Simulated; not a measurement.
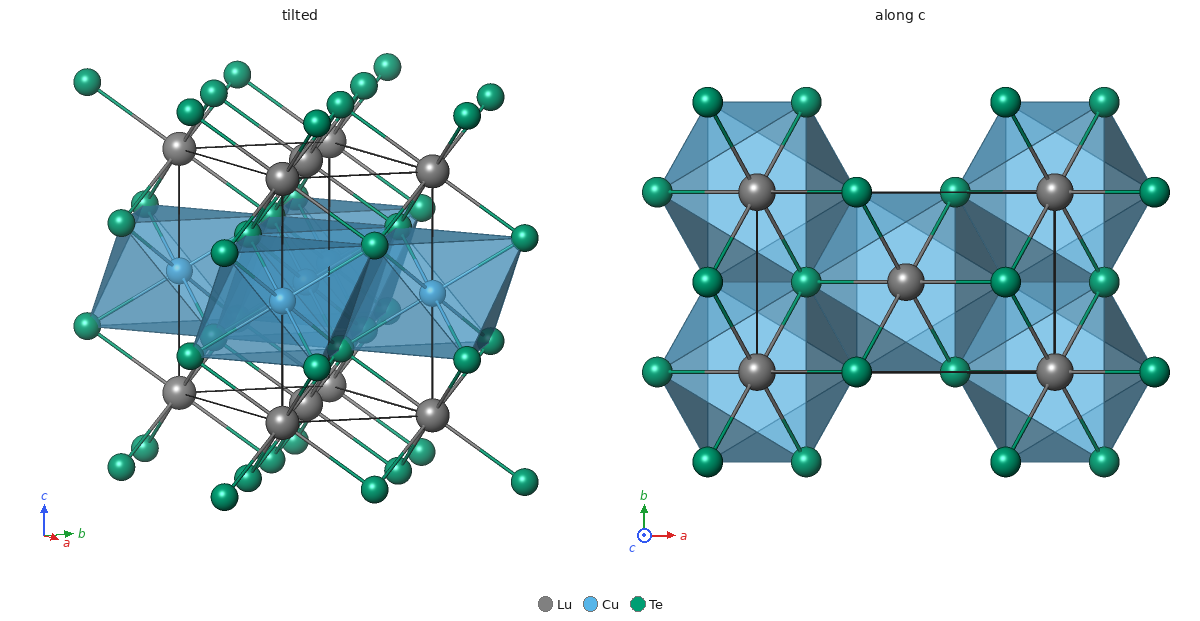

This polyhedral model is shown slightly off an axis and along the c axis. The edges of the conventional unit cell are marked. A few atoms beyond the faces are included.

LuCuTe$_{2}$, space group C2/m (No. 12), a = 7.263 Å, b = 4.385 Å, c = 6.633 Å, α = 90.00°, β = 90.00°, γ = 90.00°. The cell started as a structure listed in the Materials Project. The cell was then strained or its atoms displaced on purpose. It went into a calculation with the program.

This one geometry was computed with an electronic-structure code (DFT, plane waves, PAW) at three levels of theory: r2SCAN, HSE06 and PBE. It was relaxed with r2SCAN and then strained.

**How does the band gap change with the level of theory?**

PBE: a gap of 0.28 eV, indirect; r2SCAN: a gap of 0.54 eV, indirect; HSE06: a gap of 1.03 eV, indirect.

**Collect the results in a table.**

| level | cutoff (eV) | k-mesh of the run's cell | gap (eV) | pressure (GPa) |
| --- | --- | --- | --- | --- |
| r2SCAN | 500 | 12×12×4 | 0.54 | -2.3 |
| HSE06 | 420 | 6×6×4 | 1.03 | -1.4 |
| PBE | 420 | 12×12×4 | 0.28 | -1.6 |

Gaps are taken on the k-mesh, the band path or extra points of each run.

Wall-clock times with 4 atoms in the input: PBE single point, 36 s; r2SCAN single point, 72 s; HSE06 single point, 6.4 min. They ran on 4 threads of Arm Neoverse N1. The times give a sense of scale, and aren't a controlled comparison. The hosts were shared with other jobs. The program was a development build.
